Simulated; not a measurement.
System: TiRh.

```xyz
2
Lattice="2.8920 0.0000 0.0000 0.0000 2.8920 0.0000 0.0000 0.0000 3.3311" Properties=species:S:1:pos:R:3 pbc="T T T"
Ti    1.4460    1.4460    1.6656
Rh    0.0000    0.0000    0.0000
```

Space group P4/mmm; computed pressure about 8 GPa in this cell; computed without spin polarisation.

Theory: DFT PBEsol, scalar-relativistic, plane waves, PAW.

Question: What will maps of the valence pseudo-density and electron localisation function show?

Answer: Ti–Rh (2.64 Å): ρ is about 0.34 e/Å³ halfway; the ELF is about 0.25 at the midpoint: no localised pair shows between them.

Question: Does the calculation give a band gap?

Answer: It has no gap at the Fermi level in this calculation.

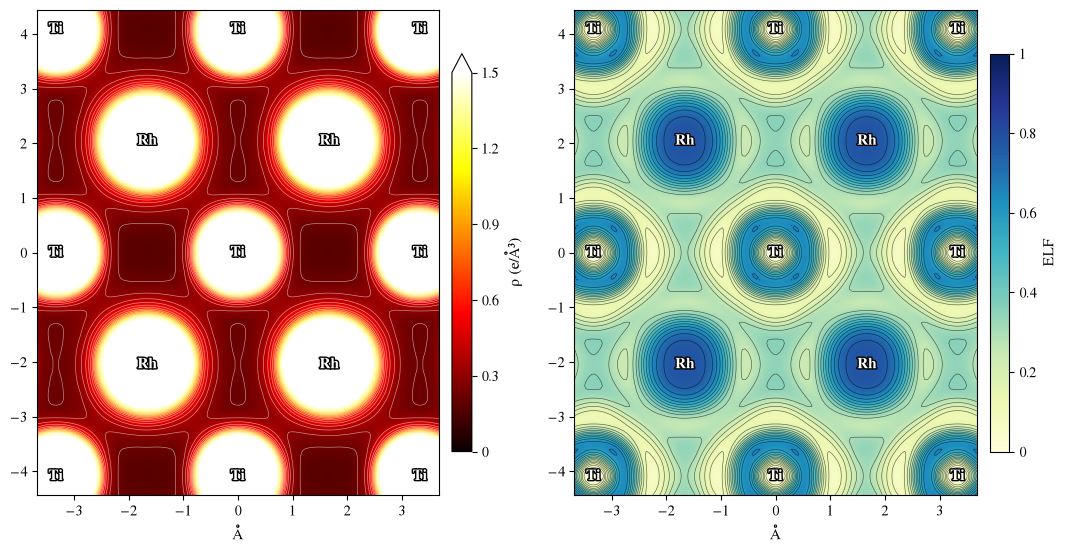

Computed valence pseudo-density and electron localisation function on the (11̄0) plane of the conventional cell, in this order. 

In a PAW calculation such maps are meaningful between the atoms, not at the nuclei.

The run behind this (2 atoms in its input) took 25 s on one thread of Arm Neoverse V2, with a peak memory of 0.41 GiB. Command: `dft run input.yaml --threads 1 --pin off --max-ram 2560MiB --backend cpu --events-out ev --progress --plain --runs-dir out`. The host was shared with other jobs. The program was a development build.
